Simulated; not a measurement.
AuC24 (slab)

The calculation's input:

```
crystal:
  lattice:
    - [4.9299593411, 0.0, 0.0]
    - [-2.4649796706, 4.269470029, 0.0]
    - [0.0, 0.0, 25.7384336285]
  atoms:
    - { symbol: C, position: [0.0, 0.0, 0.330245436] }
    - { symbol: C, position: [0.0, 0.5, 0.330245436] }
    - { symbol: C, position: [0.5, 0.0, 0.330245436] }
    - { symbol: C, position: [0.5, 0.5, 0.330245436] }
    - { symbol: C, position: [0.1666666667, 0.3333333333, 0.3302454268] }
    - { symbol: C, position: [0.1666666667, 0.8333333333, 0.3302454268] }
    - { symbol: C, position: [0.6666666667, 0.3333333333, 0.3302454268] }
    - { symbol: C, position: [0.6666666667, 0.8333333333, 0.3302454268] }
    - { symbol: C, position: [0.0, 0.0, 0.4611476015] }
    - { symbol: C, position: [0.0, 0.5, 0.4611476015] }
    - { symbol: C, position: [0.5, 0.0, 0.4611476015] }
    - { symbol: C, position: [0.5, 0.5, 0.4611476015] }
    - { symbol: C, position: [0.3333333333, 0.1666666667, 0.4611475922] }
    - { symbol: C, position: [0.3333333333, 0.6666666667, 0.4611475922] }
    - { symbol: C, position: [0.8333333333, 0.1666666667, 0.4611475922] }
    - { symbol: C, position: [0.8333333333, 0.6666666667, 0.4611475922] }
    - { symbol: C, position: [0.0, 0.0, 0.5920497669] }
    - { symbol: C, position: [0.0, 0.5, 0.5920497669] }
    - { symbol: C, position: [0.5, 0.0, 0.5920497669] }
    - { symbol: C, position: [0.5, 0.5, 0.5920497669] }
    - { symbol: C, position: [0.1666666667, 0.3333333333, 0.5920497576] }
    - { symbol: C, position: [0.1666666667, 0.8333333333, 0.5920497576] }
    - { symbol: C, position: [0.6666666667, 0.3333333333, 0.5920497576] }
    - { symbol: C, position: [0.6666666667, 0.8333333333, 0.5920497576] }
    - { symbol: Au, position: [0.391949552, 0.1962023769, 0.7101901207] }
basis:
  ecutwfc: 420
kpoints:
  mp_grid: { grid: [6, 6, 1] }
hamiltonian:
  xc: pbe
  dispersion: d3bj
scf:
  occupations: { method: gaussian, width: 0.1 }
output:
  forces: true
  eigenvalues: true
  write_density: true
  write_potential: true
  elf: true
  volumetric_format: npy
relax:
  adjacent_minimum: "off"
  f_tol: 0.02
  max_steps: 70
  constraints: [{ sites: [0, 1, 2, 3, 4, 5, 6, 7] }]
efield:
  axis: 3
  dipole_correction: true
  ramp_width: 0.04
```

Launched as:

```sh
dft run input.yaml --threads 4 --pin off --max-ram 10240MiB --backend cpu --events-out ev --progress --plain --runs-dir out
```

The fields are those of the relaxed geometry.

Computed without spin polarisation.

All numbers below come from an electronic-structure code, DFT PBE+D3(BJ), scalar-relativistic, plane waves, PAW.

In a PAW calculation such maps are meaningful between the atoms, not at the nuclei.

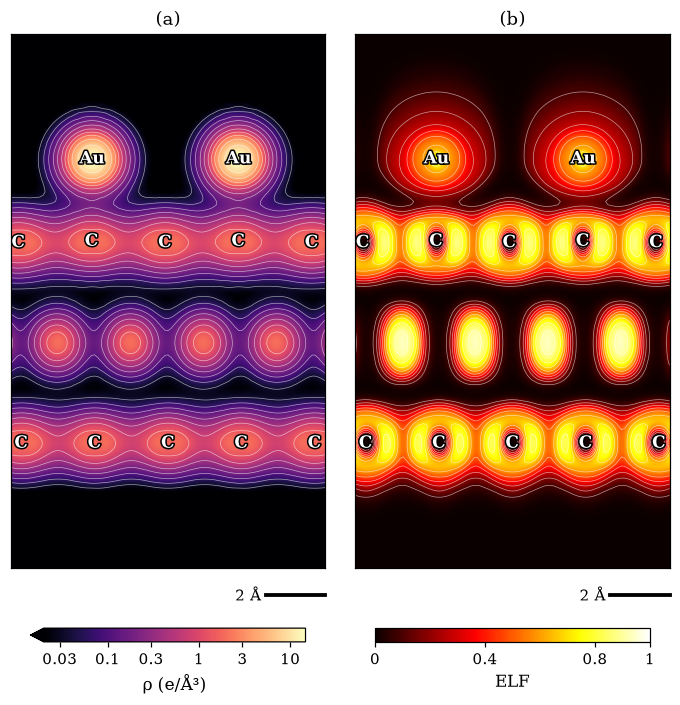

Figure 1. (a) valence charge density (pseudo); (b) electron localisation function on the (11̄0) plane of the calculation cell, a cut from vacuum to vacuum.

What do the fields say about this system?

Answer. The plane passes through C and Au nuclei.
Atoms just off the plane (C, 0.7 Å away) can leave unmarked features too.
Au–C (2.77 Å): ρ is about 0.22 e/Å³ halfway, with its minimum of 0.2 e/Å³ about 1.5 Å from Au; the ELF peaks at about 0.60 in the valence shell of C, 0.7 Å from its nucleus, and drops to about 0.15 between the two atoms.
The density dies away to nearly zero in the vacuum.
The features right at Au lie inside the PAW spheres, where the map follows smoothed inner orbitals and isn't to be read closely.

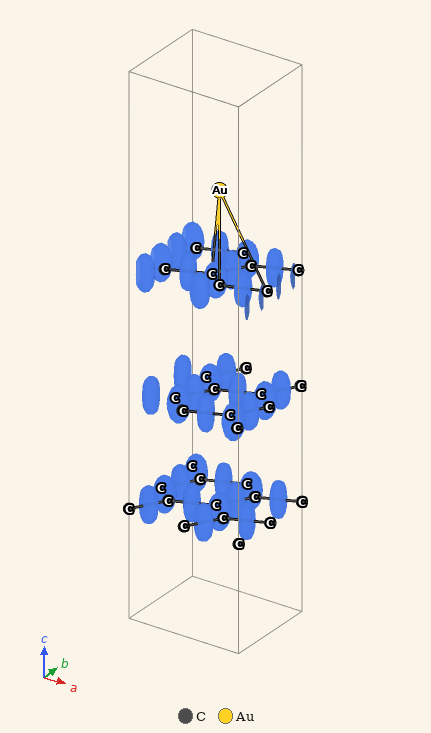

Figure 2. Isosurface of the electron localisation function at 0.85 (blue), seen slightly off an axis. Core shells and regions of very low density are left out. Sticks mark near contacts.

Where are the electrons localised?

Answer. At this value the surface marks out 36 regions between bonded C–C atoms, counted in one cell of 25 atoms. Counts are for one cell; the picture repeats the cell along the surface. Along the contacts the grid gives the following. C–C (1.42 Å): the ELF peaks at about 0.95 between the atoms.

Does the calculation give a band gap?

Answer. It has no gap at the Fermi level in this calculation.

Time and hardware: the PBE+D3(BJ) relaxation behind this (25 atoms in its input) needed 7.4 min (wall time) on 4 threads of Arm Neoverse V2, with a peak memory of 1.8 GiB. The host was shared with other jobs. The program was a development build.
